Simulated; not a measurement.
Hf$_{2}$N$_{2}$O: band-structure calculation (part 1 of 2)

Hf$_{2}$N$_{2}$O (P2₁/m, 10 atoms in the cell), computed with DFT, r2SCAN, plane waves, PAW, no spin polarisation.

The structure derives from a Materials Project entry. The geometry comes from this level: r2SCAN. Figures and captions count atoms from 1; the log counts them from 0 in places.

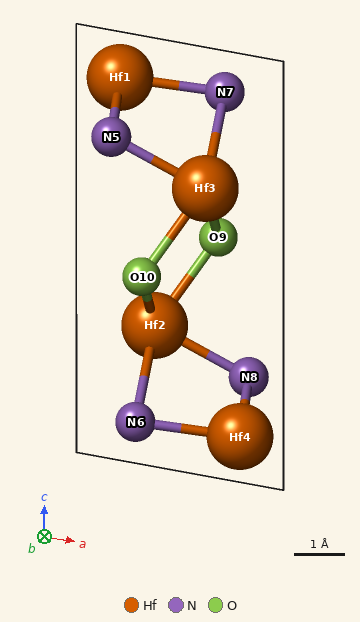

*The input geometry (ball-and-stick view of the cell of the calculation, along the b axis; atoms are numbered from 1 in the order of the input).*

Near neighbours in the crystal (not all of them lie inside the picture): Hf has 6 N at 2.10 to 2.44 Å; Hf has 4 N at 2.17 to 2.62 Å and 3 O at 1.99 to 2.20 Å; N has 4 Hf at 2.10 to 2.30 Å; N has 6 Hf at 2.12 to 2.62 Å; O has 3 Hf at 1.99 to 2.20 Å.

Input file
```yaml
crystal:
  lattice:
    - [4.254378277, 0.0, -0.0087662346]
    - [0.0, 3.4274439638, 0.0]
    - [-1.5397358877, 0.0, 8.5257621651]
  atoms:
    - { symbol: Hf, position: [0.2104333136, 0.75, 0.8932771169] }
    - { symbol: Hf, position: [0.3778479295, 0.75, 0.3294576811] }
    - { symbol: Hf, position: [0.6221520705, 0.25, 0.6705423189] }
    - { symbol: Hf, position: [0.7895666864, 0.25, 0.1067228831] }
    - { symbol: "N", position: [0.1681218154, 0.25, 0.7507944657] }
    - { symbol: "N", position: [0.2844966713, 0.25, 0.0962642933] }
    - { symbol: "N", position: [0.7155033287, 0.75, 0.9037357067] }
    - { symbol: "N", position: [0.8318781846, 0.75, 0.2492055343] }
    - { symbol: O, position: [0.6850340199, 0.75, 0.5622219517] }
    - { symbol: O, position: [0.3149659801, 0.25, 0.4377780483] }
kpoints:
  mp_grid: { grid: [6, 8, 4] }
  band_path:
    path:
      - [0.0, 0.0, 0.0]
      - [0.0, 0.5, 0.0]
      - [0.0, 0.5, 0.5]
      - [0.0, 0.0, 0.5]
      - [-0.5, 0.0, 0.5]
      - [-0.5, 0.5, 0.5]
      - [-0.5, 0.5, 0.0]
      - [-0.5, 0.0, 0.0]
      - [0.0, 0.382812, 0.0]
      - [0.0, 0.3, 0.0]
    npoints: 1
hamiltonian:
  xc: r2scan
scf:
  occupations: { method: fixed }
  n_extra_bands: 6
output:
  forces: true
  stress: true
  eigenvalues: true
  write_density: true
  write_potential: true
  elf: true
  volumetric_format: npy
```

Machine: 4 threads of Intel Xeon @ 2.50GHz (Skylake/Cascade Lake), 189 GiB of memory available, shared host.

Run as:
```bash
dft run input.yaml --threads 4 --pin off --max-ram 6451MiB --backend cpu --events-out ev --progress --plain --runs-dir out
```

The program's output
```
scf.n_extra_bands = 6 over 68 filled bands (N_el = 136.0): the run solves 74 bands
Engine: dft, x86_64-unknown-linux-gnu
Pseudopotentials: kind: paw
Pseudopotential: Hf, paw, valence charge 26, recommended cutoff 500 eV (meta_gga), Hf.paw
Pseudopotential: N, paw, valence charge 5, recommended cutoff 500 eV (meta_gga), N.paw
Pseudopotential: O, paw, valence charge 6, recommended cutoff 500 eV (meta_gga), O.paw
Functional definition: r2SCAN
  parameter k0 = 0.174
  parameter k1 = 0.065
  parameter a1 = 4.9479
  exchange = r2scan_x(k0 = k0, k1 = k1, a1 = a1)
  correlation = r2scan_c
Crystal: 10 atoms, lattice volume = 124.273 Å³
Basis set: ecut = 500 eV, 3155 PW (Γ), exchange–correlation on 128×100×256 points (64 copies of the dense FFT grid, shifted against one another)
Bands: 74, of which v1, the nominal top of the filled ones, is band 68 counted from 1 (67 counted from 0)
Symmetry: 4 space group operations
Space group: P21/m (ITA 11), of the structure as read, at distance tolerance 5.0e-5 Å
k-points: 70 of 192
Non-local potential: Hf, projectors of the file, l = 0: 3, l = 1: 2, l = 2: 2, l = 3: 3
Non-local potential: N, projectors of the file, l = 0: 2, l = 1: 2, l = 2: 1
Non-local potential: O, projectors of the file, l = 0: 2, l = 1: 2, l = 2: 1
PAW form: soft (Blöchl's): semilocal exchange-correlation on the pseudo side does not see the compensation charge
PAW frozen core: Hf, regenerated for the run's functional (the file was generated under x = pbe(κ = 0.804, μ = 0.2195149727645171), c = pbe(β = 0.06672455060314922))
PAW frozen core: N, regenerated for the run's functional (the file was generated under x = pbe(κ = 0.804, μ = 0.2195149727645171), c = pbe(β = 0.06672455060314922))
PAW frozen core: O, regenerated for the run's functional (the file was generated under x = pbe(κ = 0.804, μ = 0.2195149727645171), c = pbe(β = 0.06672455060314922))
PAW one-centre angular grid: Hf, 974 points (default); XC on 160 Gauss nodes
PAW one-centre angular grid: N, 302 points (default); XC on 160 Gauss nodes
PAW one-centre angular grid: O, 302 points (default); XC on 160 Gauss nodes
Initial density: superposition of atomic densities (neutral atoms: chi_scale 0, normalization atom), corrected by the library's trained network
Initial wavefunctions: pseudopotential atomic-orbital guess
Functional: x = r2scan, c = r2scan; τ floored in thin density (d = 2e-4 eV/Å³)
SCF iter   1: F=—  HF=-65627.002615 eV  |F-HF|=—  |Δ(HF+E_count)|=         —  Δρ=1.23e-2  dr2=3.10e-1  dr2_τ=7.60e-1  ethr=1.77e-3  ⟨swp⟩=4.6  Hψ=16137  notcnv=0  defer=261
preconditioner: auto → Resta (q_TF=auto, 2.770 Å⁻¹)  ε∞=5.7  [insulator: Δε(μ)=1.486 eV  Ē_g=17.399 eV  n_scr=44 (ndim 8)  ℏωp=37.7 eV  f_vac=0.066  ε∞_Penn≈5.7]
SCF iter   2: F=—  HF=-65627.124024 eV  |F-HF|=—  |Δ(HF+E_count)|=   1.21e-1  Δρ=6.35e-3  dr2=7.54e-2  dr2_τ=6.13e-3  ethr=2.28e-4  ⟨swp⟩=2.0  Hψ=10169  notcnv=0  defer=261
SCF iter   3: F=—  HF=-65627.116137 eV  |F-HF|=—  |Δ(HF+E_count)|=   7.89e-3  Δρ=3.96e-3  dr2=1.78e-2  dr2_τ=1.67e-3  ethr=5.54e-5  ⟨swp⟩=2.6  Hψ=8099  notcnv=0  defer=280
SCF iter   4: F=—  HF=-65627.114510 eV  |F-HF|=—  |Δ(HF+E_count)|=   1.63e-3  Δρ=1.18e-3  dr2=2.16e-3  dr2_τ=2.85e-4  ethr=1.31e-5  ⟨swp⟩=2.8  Hψ=7543  notcnv=0  defer=280
SCF iter   5: F=—  HF=-65627.114437 eV  |F-HF|=—  |Δ(HF+E_count)|=   7.27e-5  Δρ=4.28e-4  dr2=2.57e-4  dr2_τ=1.97e-5  ethr=1.59e-6  ⟨swp⟩=2.0  Hψ=8792  notcnv=0  defer=280
SCF iter   6: F=—  HF=-65627.114476 eV  |F-HF|=—  |Δ(HF+E_count)|=   3.88e-5  Δρ=1.60e-4  dr2=3.95e-5  dr2_τ=5.83e-6  ethr=1.89e-7  ⟨swp⟩=2.0  Hψ=9446  notcnv=0  defer=237
SCF iter   7: F=—  HF=-65627.114481 eV  |F-HF|=—  |Δ(HF+E_count)|=   5.05e-6  Δρ=5.64e-5  dr2=4.80e-6  dr2_τ=4.16e-7  ethr=2.90e-8  ⟨swp⟩=2.0  Hψ=8714  notcnv=0  defer=119
SCF iter   8: F=—  HF=-65627.114481 eV  |F-HF|=—  |Δ(HF+E_count)|=   2.57e-7  Δρ=4.01e-5  dr2=2.16e-6  dr2_τ=2.64e-7  ethr=3.53e-9  ⟨swp⟩=2.0  Hψ=9828  notcnv=0  defer=119
SCF iter   9: F=—  HF=-65627.114480 eV  |F-HF|=—  |Δ(HF+E_count)|=   6.05e-7  Δρ=1.23e-5  dr2=2.38e-7  dr2_τ=2.57e-8  ethr=1.59e-9  ⟨swp⟩=2.0  Hψ=9519  notcnv=0  defer=119
SCF iter  10: F=-65627.114480 eV  HF=-65627.114480 eV  |F-HF|=1.38e-8  |Δ(HF+E_count)|=   8.90e-8  Δρ=5.78e-6  dr2=3.96e-8  dr2_τ=4.09e-9  ethr=7.35e-11  ⟨swp⟩=14.6  Hψ=41032  notcnv=0
SCF 1 converged in 10 iterations: F = -65627.114480 eV  dr2 = 3.96e-8
  greatest PAW one-centre occupation: 0.999 electrons in one spin orbital (limit 2), on the Hf atom at site 2 (counted from 0), in its partial waves of l = 3
```

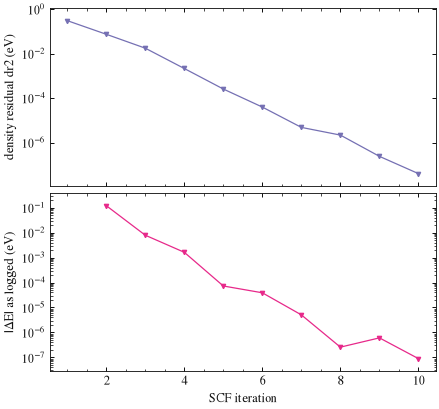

*Convergence of the self-consistent field: density residual dr2 and size of the energy change against the SCF iteration.*

The residual falls at every step.

```
NSCF: frozen V_eff on 10 k-points
SCF converged after 10 iterations
Free energy (F): -65627.114480 eV
Harris-Foulkes:  -65627.114480 eV  (|F-HF|=1.38e-8)
Internal energy: -65627.114480 eV  (E = F + TS)
E sigma→0 (E₀):  -65627.114480 eV
Fermi energy:    16.010579 eV
--- Per-component energies (eV) ---
  E_band       = 12.678449
  E_kinetic    = 2568.618252
  E_local      = -23694.052601  (includes V_loc(G=0)·N_el)
  E_nonlocal   = -4714.193679
  E_hartree    = 10977.244908
  E_xc         = -1522.597965
  E_vxc        = -1726.753209  (∫ρ·V_xc dr)
  E_paw        = -28643.906108  (= ΣΔE_a)
  E_vpaw       = 5534.365252  (= ΣTr[D̂ρ^β])
  E_aug_tail   = 0.002147  (compensation charges beyond the density's cutoff)
  E_vtau       = 90.197695  (kinetic-family band-sum trace: ∫τ·v_τ [+ j·A + Jᵃ·Aᵃ] dr)
  E_ewald      = -20599.333381
  E_core_change = 1.103947  (= ΣΔE_core)
  E_smearing   = -0.000000  (= −TS)
  E_closure    = 0.000000  (closes the sum)
  Σ components = -65627.114480   (vs F -65627.114480, Δ=0.00e0)
--- Forces (eV/Å), atoms counted from 1 ---
  atom   1  Hf    -0.00000594     0.00000000     0.00274748
  atom   2  Hf    -0.00098149     0.00000000    -0.00258236
  atom   3  Hf     0.00098149     0.00000000     0.00258236
  atom   4  Hf     0.00000594     0.00000000    -0.00274748
  atom   5  N     -0.00023219     0.00000000    -0.00179718
  atom   6  N      0.00039467     0.00000000    -0.00005139
  atom   7  N     -0.00039467     0.00000000     0.00005139
  atom   8  N      0.00023219     0.00000000     0.00179718
  atom   9  O      0.00001381     0.00000000    -0.00198229
  atom  10  O     -0.00001381     0.00000000     0.00198229
  max |Σ_I F_I| component: 4.34e-19 eV/Å
--- Stress (GPa, compression-positive) ---
        0.007162       0.000000       0.004908
        0.000000       0.007398       0.000000
        0.004907       0.000000       0.004926
  P = ⅓ Tr σ = 0.0065 GPa (0.065 kbar)
--- Band table (eV; the first three rows and the last of 70) ---
  k-point 0: bands = ["-47.0361", "-47.0254", "-46.5349", "-46.5063", "-15.4072", "-15.1270", "-15.0790", "-15.0186", "-15.0104", "-15.0025", "-14.8116", "-14.7167", "-14.6315", "-14.5204", "-14.5006", "-14.3896", "-3.4335", "-2.7436", "0.8113", "1.7286", "2.0055", "2.4625", "4.5795", "4.5867", "4.5869", "4.5896", "4.6024", "4.6100", "4.6115", "4.6192", "4.6229", "4.6476", "4.6481", "4.6557", "4.6652", "4.7062", "5.0765", "5.0885", "5.0892", "5.0997", "5.1098", "5.1127", "5.1151", "5.1167", "5.1434", "5.1468", "5.1579", "5.1687", "5.1742", "5.2410", "10.4824", "10.7078", "11.0313", "11.8624", "11.9270", "12.3685", "12.4794", "12.9516", "13.0179", "13.2440", "13.2549", "13.8099", "14.2410", "14.4424", "14.8567", "15.5286", "15.6958", "16.0106", "18.6249", "19.0711", "19.7309", "19.9326", "20.0955", "20.7441"]
  k-point 1: bands = ["-47.0361", "-47.0254", "-46.5349", "-46.5063", "-15.4120", "-15.1226", "-15.0780", "-15.0198", "-15.0145", "-14.9930", "-14.8079", "-14.7198", "-14.6384", "-14.5200", "-14.4996", "-14.3899", "-3.4292", "-2.7452", "0.7823", "1.7383", "2.0256", "2.4648", "4.5794", "4.5868", "4.5873", "4.5896", "4.6018", "4.6100", "4.6116", "4.6190", "4.6234", "4.6476", "4.6481", "4.6561", "4.6634", "4.7082", "5.0765", "5.0887", "5.0891", "5.0997", "5.1096", "5.1126", "5.1151", "5.1167", "5.1434", "5.1468", "5.1579", "5.1709", "5.1741", "5.2416", "10.4971", "10.7027", "10.8642", "11.4724", "12.3522", "12.4210", "12.8044", "12.9605", "13.0434", "13.1752", "13.2415", "13.8761", "14.3079", "14.4699", "14.6102", "15.2486", "15.7142", "16.0066", "18.6840", "19.2511", "19.7413", "19.8556", "20.0063", "20.9441"]
  k-point 2: bands = ["-47.0361", "-47.0254", "-46.5349", "-46.5063", "-15.4166", "-15.1189", "-15.0769", "-15.0211", "-15.0143", "-14.9871", "-14.8038", "-14.7228", "-14.6459", "-14.5196", "-14.4985", "-14.3901", "-3.4248", "-2.7468", "0.7548", "1.7456", "2.0470", "2.4668", "4.5794", "4.5868", "4.5878", "4.5896", "4.6011", "4.6099", "4.6117", "4.6189", "4.6239", "4.6476", "4.6481", "4.6568", "4.6613", "4.7101", "5.0765", "5.0890", "5.0891", "5.0997", "5.1094", "5.1126", "5.1151", "5.1167", "5.1434", "5.1468", "5.1580", "5.1731", "5.1741", "5.2422", "10.5300", "10.6977", "10.7113", "11.3068", "12.4845", "12.5489", "12.9681", "12.9817", "13.0865", "13.2390", "13.2820", "13.9761", "14.2663", "14.4953", "14.5244", "14.7960", "15.7324", "16.0048", "18.7577", "19.4797", "19.6608", "19.7416", "20.0706", "21.0717"]
  k-point 69: bands = ["-47.0199", "-47.0199", "-46.5116", "-46.5116", "-15.5490", "-15.5490", "-15.1279", "-15.1279", "-15.0924", "-15.0924", "-14.7979", "-14.7979", "-14.6769", "-14.6769", "-14.5406", "-14.5406", "-2.4707", "-2.4707", "2.5553", "2.5553", "2.9442", "2.9442", "4.5571", "4.5571", "4.5670", "4.5670", "4.6014", "4.6014", "4.6115", "4.6115", "4.6207", "4.6207", "4.6557", "4.6557", "4.6932", "4.6932", "5.0966", "5.0966", "5.1124", "5.1124", "5.1152", "5.1152", "5.1197", "5.1197", "5.1312", "5.1312", "5.1990", "5.1990", "5.3093", "5.3093", "10.2062", "10.2062", "10.4256", "10.4256", "12.0129", "12.0129", "12.1163", "12.1163", "12.5976", "12.5976", "13.1391", "13.1391", "13.5859", "13.5859", "14.5884", "14.5884", "15.2662", "15.2662", "20.7479", "20.7479", "20.7895", "20.7895", "21.0983", "21.0983"]
```

The r2SCAN single point behind this (10 atoms in its input) took 60 s on 4 threads of Intel Xeon at 2.5 GHz (Skylake/Cascade Lake). The machine was shared, so the time is rough. The program was a development build.
